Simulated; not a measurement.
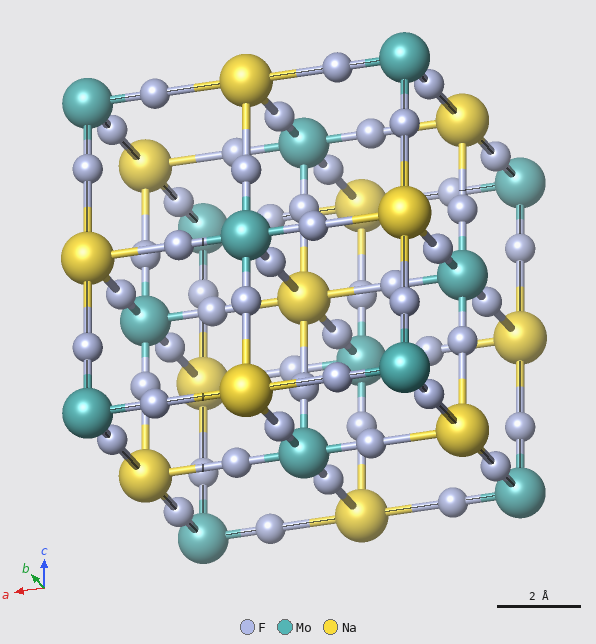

The figure gives a ball-and-stick picture of the atoms, viewed from a general direction. The parallelepiped is the conventional unit cell.

Lattice: a = 8.21 Å, b = 8.21 Å, c = 8.21 Å, α = 90.00°, β = 90.00°, γ = 90.00°.

The composition is NaMoF₆.

> Identify the Bravais lattice.

Face-centred cubic.

> What is the coordination of F?

One Mo and one Na in a nearly linear arrangement (about 1.7 Å to Mo, 2.4 Å to Na).

> What extended units do the bonds make?

With all bonds counted the structure is a three-dimensional framework. Leaving out the bonds to Na, what remains is separate MoF6 groups.

Where the cell comes from: a structure as deposited in the Crystallography Open Database, scaled to 100.6 % of the listed volume. No relaxation was applied. The program was used for an electronic-structure calculation on it.

At this level of theory the cell isn't at rest (compressed, at 26 GPa and force components up to 7.3 eV/Å), so its distances can differ from those at equilibrium, the more so the softer the solid.

The run behind this (8 atoms in its input) needed 2.2 min on 4 threads (processor not recorded). The program was a development build.
